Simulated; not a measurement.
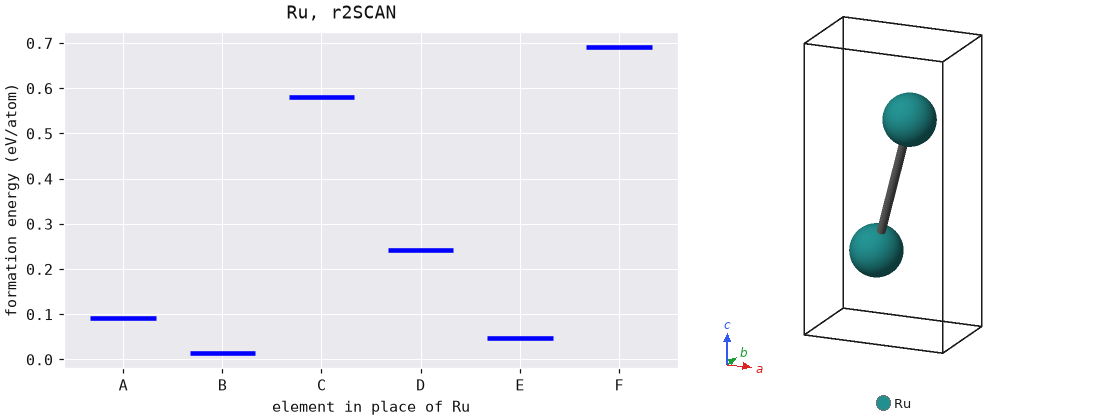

The figure shows the formation energies of the crystals made by putting other elements on the sites of Ru for Ru, space group P6_3/mmc (No. 194). The labels are replaced by letters. In alphabetical order the cases are: Ge; Ir; Pb; Rh; Si; Sn. The conventional cell is drawn beside the plot.

The given structure:
```cif
data_structure
_symmetry_space_group_name_H-M 'P 1'
_symmetry_Int_Tables_number 1
_cell_length_a 2.7025
_cell_length_b 2.7024
_cell_length_c 4.2658
_cell_angle_alpha 90.000
_cell_angle_beta 90.000
_cell_angle_gamma 119.999
_cell_volume 26.98
loop_
_atom_site_label
_atom_site_type_symbol
_atom_site_fract_x
_atom_site_fract_y
_atom_site_fract_z
_atom_site_occupancy
Ru1 Ru 0.33333 0.66667 0.25000 1
Ru2 Ru 0.66667 0.33333 0.75000 1
```

How it was computed, with an electronic-structure code: elements put in turn on all sites of one element of the given relaxed cell, each crystal relaxed again keeping its symmetry; energy over elements is per atom, over the elements' standard states; plane waves with PAW datasets, Γ-centred k mesh; energies extrapolated to zero smearing. Level: r2SCAN, no spin polarisation.

wave cutoff 500 eV.

Question: Which letter stands for which element in place of Ru?

Answer: A: Ir (0.0915 eV/atom); B: Pb (0.0147 eV/atom); C: Ge (0.5804 eV/atom); D: Sn (0.2422 eV/atom); E: Rh (0.0464 eV/atom); F: Si (0.6906 eV/atom).

Cost: 7 timed runs behind this (r2SCAN cell relaxation; inputs of 2 atoms) took 33 to 67 s of wall time each (median 53 s), on one thread of Arm Neoverse V2. Launch command: `dft run input.yaml --threads 1 --pin off --max-ram 2560MiB --backend cpu --events-out ev --progress --plain --runs-dir out`. The hosts were shared, and the program was a development build.
